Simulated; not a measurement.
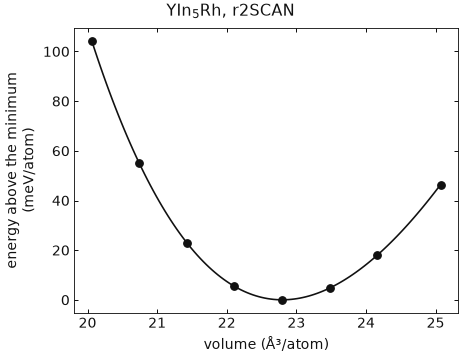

The plot gives the computed energy above the minimum against volume for YIn₅Rh, space group P4/mmm (No. 123).

The given structure:
```
CELL_PARAMETERS angstrom
4.62727 0.00000 0.00000
0.00000 4.62727 0.00000
0.00000 0.00000 7.45226
ATOMIC_POSITIONS crystal
Y 0.00000 0.00000 0.00000
In 0.00000 0.50000 0.30174
In 0.00000 0.50000 0.69826
In 0.50000 0.00000 0.30174
In 0.50000 0.00000 0.69826
In 0.50000 0.50000 0.00000
Rh 0.00000 0.00000 0.50000
```

Method: third-order Birch-Murnaghan fit to density functional energies at scaled volumes of the given relaxed cell, shape and atoms relaxed at each volume (as far as symmetry leaves them free); energies count from the fitted minimum; plane waves with PAW datasets, Γ-centred k mesh. Level: r2SCAN, no spin polarisation.

wave cutoff 500 eV; k mesh 8×8×6; occupations Gaussian; smearing width 0.1 eV.

From this curve and the settings, what does the calculation give for the pressure at the same points?

The pressure falls from 13.81 GPa at volume 20.060 Å³/atom to −5.89 GPa at 25.074 Å³/atom, and changes sign near 22.80 Å³/atom.

```tsv
volume (Å³/atom)	pressure (GPa)
20.060	13.81
20.743	9.41
21.427	5.72
22.111	2.61
22.795	0.00
23.479	-2.16
24.163	-3.96
25.074	-5.89
```

Wall times with 7 atoms in the input, where recorded: r2SCAN fixed-volume relaxation (7 runs), 78 s to 2.8 min each; r2SCAN cell relaxation, 1.8 min. They ran on 2 threads of virtual AMD Turin (Zen 5). Each time covers all that its run computed. The hosts were shared, so the times are rough. The program was a development build.
